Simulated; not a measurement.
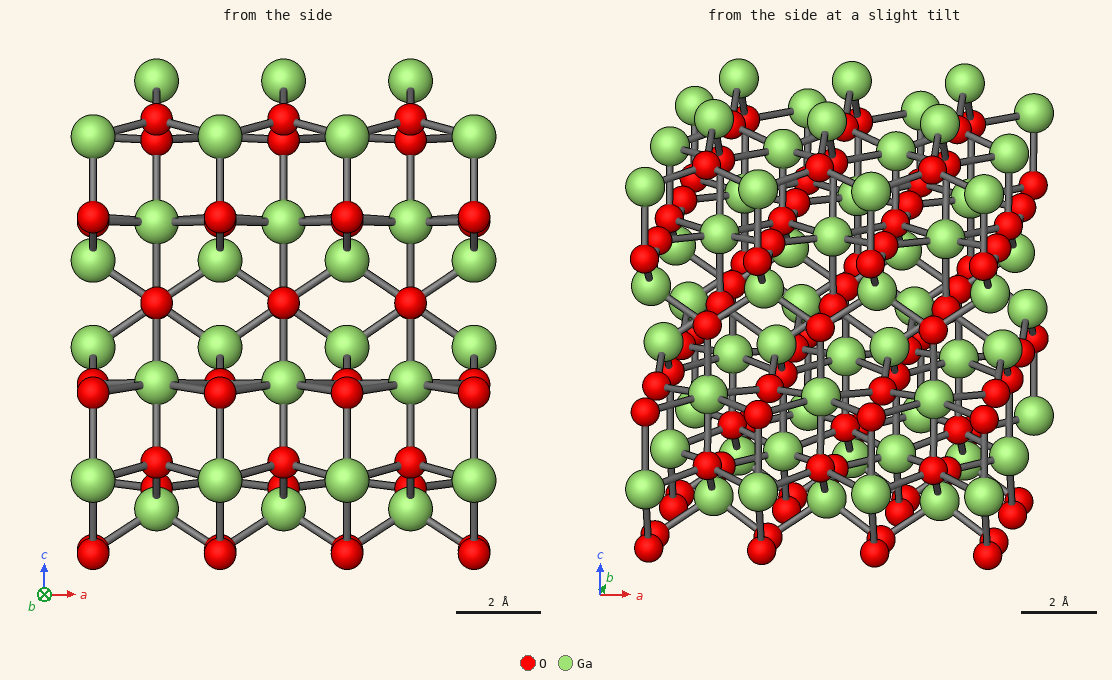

A ball-and-stick picture of a periodic slab, seen from the side and from the side at a slight tilt. The surface normal points up in side views; the vacuum is left out. 3×2 cells are drawn in the plane, with atoms at the edges repeated.

The cell holds 8 Ga, 12 O. The slab was cut from bulk Ga2O3 (C2/m).

> Are the two faces alike, and what ends them?

The top face ends in Ga, the bottom face in O. The faces differ, so the slab can carry a dipole.

> What is its extent along the surface normal?

About 11 Å from the lowest to the highest atom.

> Name the surface by its Miller indices.

(1 0 0).

Its origin is a structure based on an entry of the Crystallography Open Database, from which, or from its relaxed cell, a slab was cut. The atoms were relaxed in a fixed cell with DFT PBEsol, scalar-relativistic, plane waves, PAW.

The PBEsol relaxation behind this (20 atoms in its input) took 7.3 min on 2 threads of Intel Xeon 6975P-C (Granite Rapids), with a peak memory of 1.3 GiB. The host was shared, and the program was a development build.
